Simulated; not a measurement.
## Geometry relaxation of ZnS (part 1 of 2)

System: ZnS (4 atoms in the cell).
Method: DFT PBE, scalar-relativistic, plane waves, PAW, no spin polarisation.

The structure derives from a Materials Project entry. Figures and captions count atoms from 1; the log counts them from 0 in places.

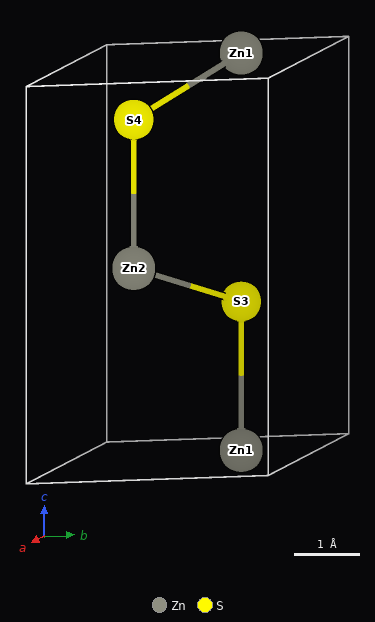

Figure 1. The input geometry (ball-and-stick view of the cell of the calculation, seen slightly off an axis; atoms are numbered from 1 in the order of the input). An atom can appear more than once, as a periodic image. Near neighbours in the periodic cell (some may lie outside the picture): Zn has 4 S at 2.33 to 2.34 Å; S has 4 Zn at 2.33 to 2.34 Å.

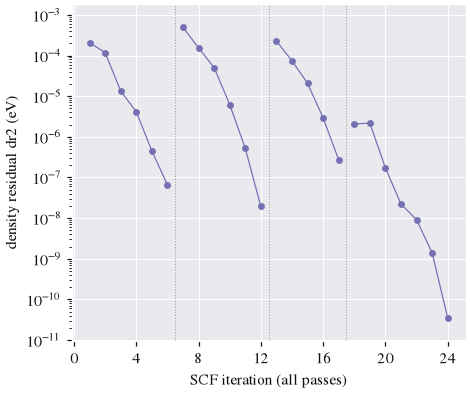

Figure 2. Convergence of the self-consistent field: density residual dr2 against the SCF iteration. The dotted lines part the SCF passes of the relaxation: geometry steps, rejected trials and re-solves on a re-selected basis. The passes take 6, 6, 5 and 7 iterations.

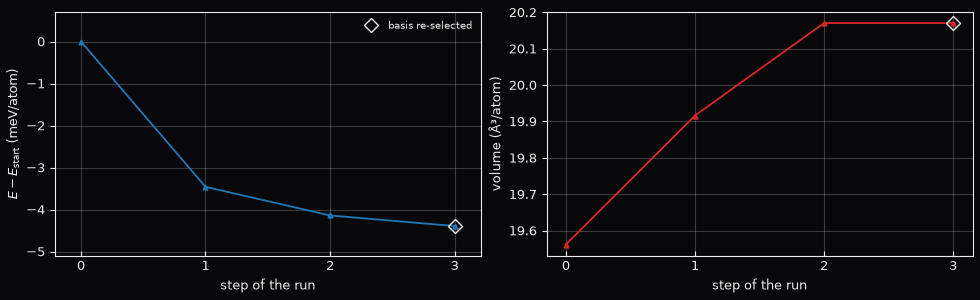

Figure 3. Progress of the relaxation, step by step (the first geometry is step 0 here and step 1 in the log).

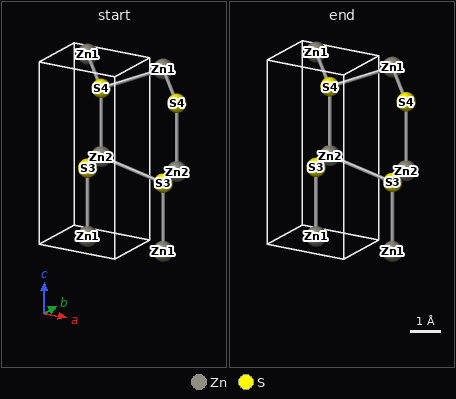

Figure 4. Before (left) and after (right) the relaxation, at one scale (ball-and-stick view of the cell of the calculation, repeated 2 × 1 × 1, seen slightly off an axis). No atom moves by more than 0.005 Å relative to the cell. The volume changes by +3.1 %, with a = b 3.806 → 3.844 Å (+1.0 %), c 6.238 → 6.305 Å (+1.1 %). Among the contacts that change: Zn1–S4 2.332 → 2.356 Å, Zn1–S3 2.338 → 2.361 Å. The space group stays P6_3mc (No. 186). Over 2 geometry steps the energy falls by 4.1 meV per atom. Largest force component: 0.011 eV/Å at the start, 0.00097 eV/Å at the end. Pressure: 2.33 GPa at the start and 0.05 GPa at the end. A last SCF at the same geometry on a re-selected plane-wave basis shifts the energy by −0.3 meV per atom. (Atoms are counted from 1 in the order of the input.)

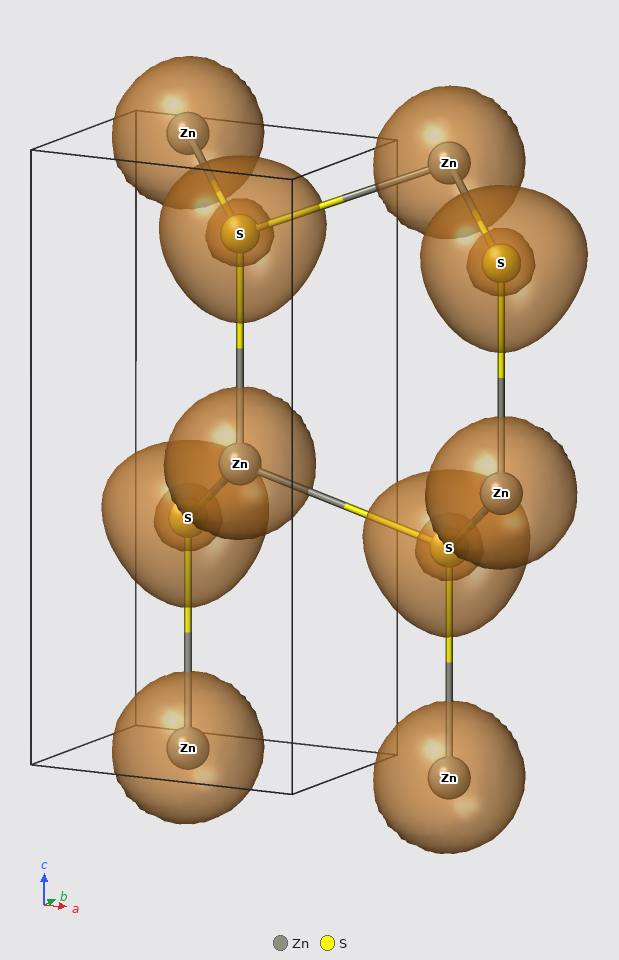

Figure 5. Isosurface of the valence electron density at 0.8 e/Å³ (orange), seen slightly off an axis. Sticks mark near contacts. The outline is the cell set on symmetry axes. At this value the density breaks into separate islands; it holds about 60 % of the electrons treated as valence. It is pinched off along the Zn–S (2.36 Å) contacts. On the grid the lowest density along these lines, outside the cores, is 0.46 e/Å³ (Zn–S, 2.36 Å). The plotted fields are those of the smooth pseudo-waves, so they aren't physical inside the PAW spheres.

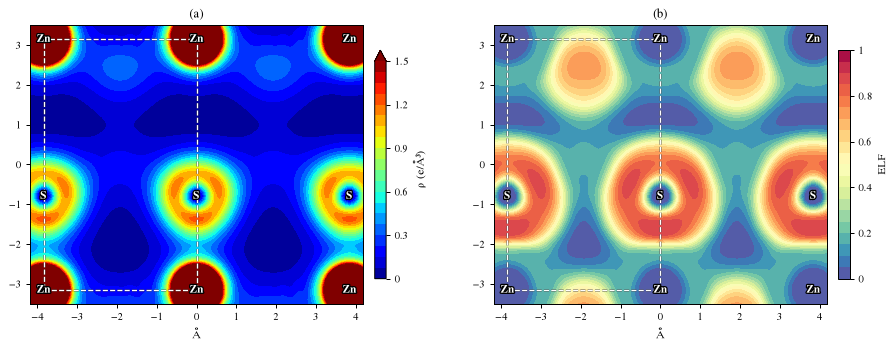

Figure 6. (a) valence pseudo-density; (b) electron localisation function on the (010) plane of the conventional cell. Atoms in the plane: Zn and S. Zn–S (2.36 Å): ρ at the midpoint is about 0.48 e/Å³; the ELF is about 0.55 at the midpoint. Away from the nuclei the density in this plane falls to 0.02 e/Å³ at its lowest.

These pictures come from the run below.

The input:
```yaml
crystal:
  lattice:
    - [3.8057964671, 0.0, 0.0]
    - [-1.9028982335, 3.2959164221, 0.0]
    - [0.0, 0.0, 6.23798163]
  atoms:
    - { symbol: Zn, position: [0.33333333, 0.66666667, 0.00013968] }
    - { symbol: Zn, position: [0.66666667, 0.33333333, 0.50013968] }
    - { symbol: S, position: [0.33333333, 0.66666667, 0.37486032] }
    - { symbol: S, position: [0.66666667, 0.33333333, 0.87486032] }
basis:
  ecutwfc: 420
kpoints:
  mp_grid: { grid: [12, 12, 6] }
hamiltonian:
  xc: pbe
scf:
  occupations: { method: gaussian, width: 0.02 }
output:
  forces: true
  stress: true
  eigenvalues: true
  write_density: true
  write_potential: true
  elf: true
  volumetric_format: npy
relax:
  adjacent_minimum: "off"
  f_tol: 0.005
  max_steps: 80
  cell: { stress_tol: 0.05 }
```

Command:
```bash
dft run input.yaml --threads 4 --pin off --max-ram 10240MiB --backend cpu --events-out ev --progress --plain --runs-dir out
```

Output:
```
Engine: dft, aarch64-unknown-linux-gnu
Pseudopotentials: kind: paw
Pseudopotential: Zn, paw, valence charge 12, recommended cutoff 420 eV (normal), Zn.paw
Pseudopotential: S, paw, valence charge 6, recommended cutoff 420 eV (normal), S.paw
Functional definition: PBE
  parameter kappa = 0.804
  parameter beta = 0.06672455060314922
  exchange = pbe_x(kappa = kappa, mu = beta*pi^2/3)
  correlation = pbe_c(beta = beta)
Crystal: 4 atoms, lattice volume = 78.247 Å³
Basis set: ecut = 420 eV, 1521 PW (Γ), exchange–correlation on 54×54×90 points (8 copies of the dense FFT grid, shifted against one another)
Bands: 22, of which v1, the nominal top of the filled ones, is band 18 counted from 1 (17 counted from 0)
Symmetry: 12 space group operations
Space group: P63mc (ITA 186), of the structure as read, at distance tolerance 4.3e-5 Å
k-points: 76 of 864 (time reversal used)
Non-local potential: Zn, projectors of the file, l = 0: 2, l = 1: 2, l = 2: 3, l = 3: 1
Non-local potential: S, projectors of the file, l = 0: 2, l = 1: 2, l = 2: 2
PAW form: soft (Blöchl's): semilocal exchange-correlation on the pseudo side does not see the compensation charge
PAW one-centre angular grid: Zn, 590 points (default); XC on 64 Gauss nodes
PAW one-centre angular grid: S, 110 points (default); XC on 64 Gauss nodes
Initial density: superposition of atomic densities (neutral atoms: chi_scale 0, normalization atom), corrected by the library's trained network
Initial wavefunctions: pseudopotential atomic-orbital guess
Functional: x = pbe(κ = 0.804, μ = 0.2195149727645171), c = pbe(β = 0.06672455060314922)
SCF iter   1: F=—  HF=-8445.439493 eV  |F-HF|=—  |Δ(HF+E_count)|=         —  Δρ=5.08e-4  dr2=2.08e-4  ethr=1.77e-3  ⟨swp⟩=6.3  Hψ=8291  notcnv=0
preconditioner: auto → Resta (q_TF=auto, 2.397 Å⁻¹)  ε∞=6.6  [insulator: Δε(μ)=2.216 eV  Ē_g=10.674 eV  σ=0.020 eV  W_gap=1.00  n_scr=22 (ndim 8)  ℏωp=25.2 eV  f_vac=0.038  D(μ)=0.00/eV (n_scr^D=0)  ε∞_Penn≈6.6]
SCF iter   2: F=—  HF=-8445.439891 eV  |F-HF|=—  |Δ(HF+E_count)|=   3.98e-4  Δρ=4.35e-4  dr2=1.18e-4  ethr=5.77e-7  ⟨swp⟩=2.7  Hψ=4009  notcnv=0
SCF iter   3: F=—  HF=-8445.439968 eV  |F-HF|=—  |Δ(HF+E_count)|=   7.76e-5  Δρ=1.46e-4  dr2=1.34e-5  ethr=3.29e-7  ⟨swp⟩=2.0  Hψ=2900  notcnv=0
SCF iter   4: F=—  HF=-8445.439913 eV  |F-HF|=—  |Δ(HF+E_count)|=   5.51e-5  Δρ=7.02e-5  dr2=4.14e-6  ethr=3.72e-8  ⟨swp⟩=2.0  Hψ=3040  notcnv=0
SCF iter   5: F=—  HF=-8445.439913 eV  |F-HF|=—  |Δ(HF+E_count)|=   4.96e-7  Δρ=2.53e-5  dr2=4.51e-7  ethr=1.15e-8  ⟨swp⟩=2.8  Hψ=2955  notcnv=0
SCF iter   6: F=-8445.439913 eV  HF=-8445.439913 eV  |F-HF|=6.47e-9  |Δ(HF+E_count)|=   3.75e-7  Δρ=1.03e-5  dr2=6.62e-8  ethr=2.78e-10  ⟨swp⟩=9.1  Hψ=12917  notcnv=0
SCF 1 converged in 6 iterations: F = -8445.439913 eV  dr2 = 6.62e-8
  greatest PAW one-centre occupation: 0.983 electrons in one spin orbital (limit 2), on the Zn atom at site 1 (counted from 0), in its partial waves of l = 2
relax step   1: F+E_penalty+E_count = -8445.43991323 eV  Δ(F+E_penalty+E_count) = +0.000e0 eV  max|allowed force component| = 1.059e-2 eV/Å  Δτ_max = 0.0000 Å  P = +2.326 GPa  Ω = 78.247 Å³  (6 SCF iters, dr2 threshold 1.00e-7 eV, accepted)
Crystal: 4 atoms, lattice volume = 79.664 Å³
Basis set: ecut = 420 eV, 1545 PW (Γ), exchange–correlation on 54×54×90 points (8 copies of the dense FFT grid, shifted against one another)
Initial density: handed on by an earlier stage of this run
Initial wavefunctions: those handed on with the density
iter 1 solved again at ethr=1.44e-6 eV; its pass at ethr=3.10e-3 eV (dr2=5.20e-4 eV) is discarded
SCF iter   1: F=—  HF=-8445.453887 eV  |F-HF|=—  |Δ(HF+E_count)|=         —  Δρ=8.20e-4  dr2=4.94e-4  ethr=1.44e-6  ⟨swp⟩=2.1  Hψ=9876  notcnv=0
preconditioner: auto → Resta (q_TF=auto, 2.390 Å⁻¹)  ε∞=6.6  [insulator: Δε(μ)=2.135 eV  Ē_g=10.592 eV  σ=0.020 eV  W_gap=1.00  n_scr=22 (ndim 8)  ℏωp=25.0 eV  f_vac=0.042  D(μ)=0.00/eV (n_scr^D=0)  ε∞_Penn≈6.6]
SCF iter   2: F=—  HF=-8445.453814 eV  |F-HF|=—  |Δ(HF+E_count)|=   7.40e-5  Δρ=3.91e-4  dr2=1.55e-4  ethr=1.37e-6  ⟨swp⟩=2.0  Hψ=2900  notcnv=0
SCF iter   3: F=—  HF=-8445.453761 eV  |F-HF|=—  |Δ(HF+E_count)|=   5.28e-5  Δρ=3.34e-4  dr2=5.03e-5  ethr=4.31e-7  ⟨swp⟩=2.0  Hψ=2879  notcnv=0
SCF iter   4: F=—  HF=-8445.453745 eV  |F-HF|=—  |Δ(HF+E_count)|=   1.58e-5  Δρ=7.35e-5  dr2=6.24e-6  ethr=1.40e-7  ⟨swp⟩=2.0  Hψ=2888  notcnv=0
SCF iter   5: F=—  HF=-8445.453751 eV  |F-HF|=—  |Δ(HF+E_count)|=   6.17e-6  Δρ=2.25e-5  dr2=5.19e-7  ethr=1.73e-8  ⟨swp⟩=2.3  Hψ=2969  notcnv=0
SCF iter   6: F=-8445.453752 eV  HF=-8445.453752 eV  |F-HF|=4.74e-8  |Δ(HF+E_count)|=   1.10e-6  Δρ=5.45e-6  dr2=1.95e-8  ethr=1.11e-9  ⟨swp⟩=10.2  Hψ=13168  notcnv=0
SCF 2 converged in 6 iterations: F = -8445.453752 eV  dr2 = 1.95e-8
relax step   2: F+E_penalty+E_count = -8445.45375223 eV  Δ(F+E_penalty+E_count) = -1.384e-2 eV  max|allowed force component| = 4.078e-3 eV/Å  Δτ_max = 0.0008 Å  P = +0.953 GPa  Ω = 79.664 Å³  energy of the carried Pulay correction = -5.987e-4 eV  (6 SCF iters, dr2 threshold 4.00e-7 eV, accepted)
Crystal: 4 atoms, lattice volume = 80.681 Å³
Basis set: ecut = 420 eV, 1581 PW (Γ), exchange–correlation on 54×54×90 points (8 copies of the dense FFT grid, shifted against one another)
iter 1 solved again at ethr=1.15e-6 eV; its pass at ethr=3.10e-3 eV (dr2=4.16e-4 eV) is discarded
```
